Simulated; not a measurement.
Here is a crystal structure:

```xyz
4
Lattice="4.2719 0.0000 0.0000 0.0000 4.2719 0.0000 0.0000 0.0000 4.4040" Properties=species:S:1:pos:R:3 pbc="T T T"
Li    0.0000    0.0000    0.0000
Li    2.1359    2.1359    0.0000
Li    2.1359    0.0000    2.2020
Li    0.0000    2.1359    2.2020
```

What does this file describe?

Answer. The element is lithium. Strictly the space group is I4/mmm (No. 139, within 0.01 Å). It is a distorted form of a face-centred cubic structure, space group Fm-3m (No. 225) within 0.25 Å: face-centred cubic (Cu type). The cell holds four atoms.

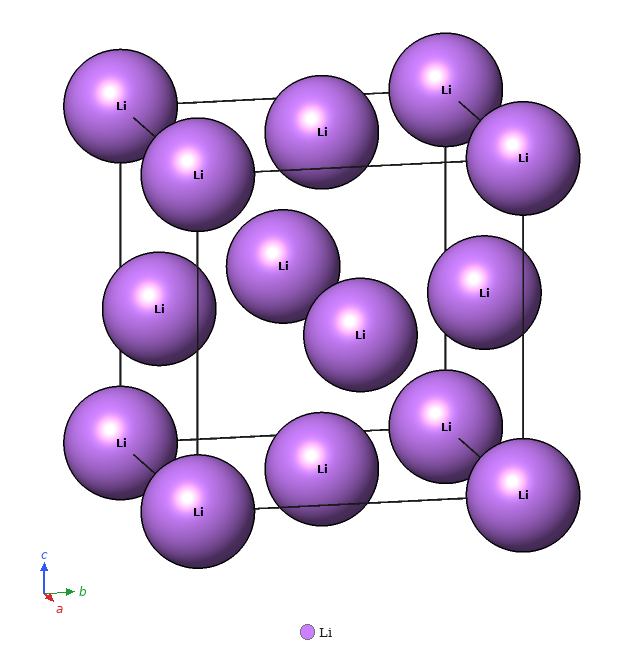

This spheres-only model is shown slightly off an axis. The box is the drawn cell (a repeat of the simulation cell); atoms on or close to its faces, edges and corners are drawn wherever they repeat.

The model was built from a structure as deposited in the Crystallography Open Database. The cell was then strained or its atoms displaced on purpose. It was run through an electronic-structure code as a DFT input.

The r2SCAN single point behind this took 10 s of wall time on one thread of Arm Neoverse V1, with a peak memory of 0.36 GiB. Launch command: `dft run input.yaml --threads 1 --pin off --max-ram 2560MiB --backend cpu --events-out ev --progress --plain --runs-dir out`. The host was shared, so the time is rough. The program was a development build.
